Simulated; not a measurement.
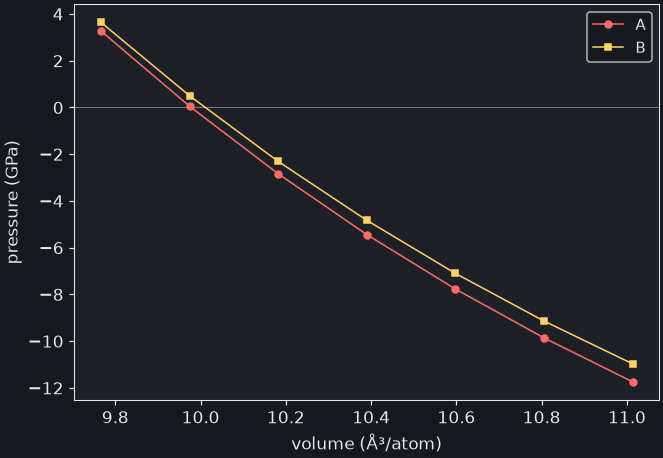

Plotted: pressure against volume, with one curve for each functional, for MgO₂ (space group R-3m). The labels are replaced by letters. In alphabetical order the cases are: PBEsol; r2SCAN.

Calculation: plane-wave DFT, no spin polarisation; energies at scaled volumes of the given cell, shape and fractions fixed, counted from the fit's minimum, third-order Birch-Murnaghan fit. All runs: no spin polarisation.

k mesh 10×10×10; occupations Fermi–Dirac; smearing width 0.05 eV; potentials built-in PAW.

> Which letter stands for which functional?

A: r2SCAN; B: PBEsol.

Note: shape and atomic fractions are frozen while scaling, which makes layered, chain and framework solids too stiff.

Run times: 16 timed runs behind this (inputs of 3 atoms) took 1.8 to 33 s of wall time each (median 3.9 s), on one thread of Intel Xeon at 2.3 GHz. The hosts were shared with other jobs. The program was a development build.
